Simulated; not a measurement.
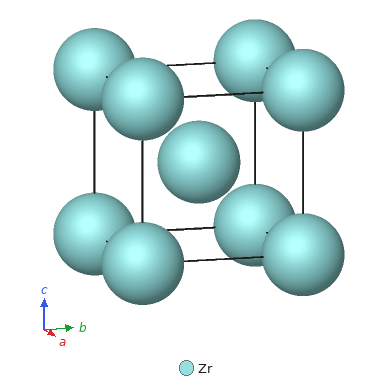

This spheres-only model is shown slightly off an axis. Thin lines show the conventional unit cell, with boundary atoms drawn in all their periodic places.

Edges and angles: a = 3.533 Å, b = 3.533 Å, c = 3.533 Å, α = 90.00°, β = 90.00°, γ = 90.00°.

How many atoms count towards one cell?

Answer. 2 (zirconium), counting shared atoms by their share.

Give the crystal system and centring.

Answer. Body-centred cubic.

What space-group symmetry does the structure have?

Answer. Im-3m (No. 229), with Zr on 2a.

Identify the structure type.

Answer. Body-centred cubic (W type).

The structure was taken from a structure as deposited in the Crystallography Open Database. The cell was then strained or its atoms displaced on purpose. The program was used for an electronic-structure calculation on it.

Cost: the PBE single point behind this took 1.5 s (wall time) on one thread (processor not recorded). Launch command: `dft run input.yaml --threads 1 --pin off --max-ram 1331MiB --backend cpu --events-out ev --progress --plain --runs-dir out`. The program was a development build.
